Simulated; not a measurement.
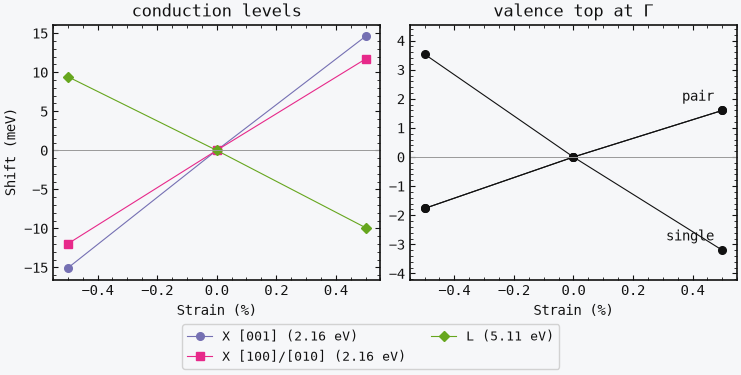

Shifts of the lowest conduction level at the points named, against the centre of the valence top at Γ (unstrained energies in the legend), and the splitting of that top about its centre. Directions are on the cubic axes. The lowest empty level at Γ is degenerate or close to the next one, and isn't followed.

System: rocksalt CaS, space group Fm-3m (No. 225), 2 atoms in the primitive cell, in a cell relaxed beforehand; cubic a = 5.634 Å. Here the cell is stretched along z by ±0.5 %, with x and y held, and the atoms are carried along without relaxing. Level of theory: PBEsol, built-in PAW set, no spin polarisation, no spin-orbit coupling, 8×8×8 k mesh, 420 eV cutoff.

Question: How fast does each conduction level move?

Answer: For each 1 % of strain: +30 meV at X [001], +24 meV at X [100]/[010] and −19 meV at L.

Question: What shear deformation potential follows for the X valleys?

Answer: For the X valleys E[001] − E[100] = Ξu (εzz − εxx), and the splitting is +6 meV for 1 %, so Ξu = 0.6 eV.

Question: How does the valence top split?

Answer: The threefold valence top splits at 10 meV for each 1 % of strain; under tension the single level lies below the pair. With E(single) − E(pair) = 3b (εzz − εxx), b = −0.34 eV.

The PAW data sets were made with another functional. LDA, GGA and most meta-GGA functionals understate gaps. Spin-orbit coupling, left out here, splits this threefold top even without strain.

Cost: 3 timed runs behind this (inputs of 2 atoms) needed 1.2 to 1.9 s of wall time each, on one thread of AMD EPYC 7B13 (Zen 3). Launch command: `dft run input.yaml --threads 1 --pin off --max-ram 3072MiB --backend cpu --events-out ev --progress --plain --runs-dir out`. The hosts were shared, so the times are rough. The program was a development build.
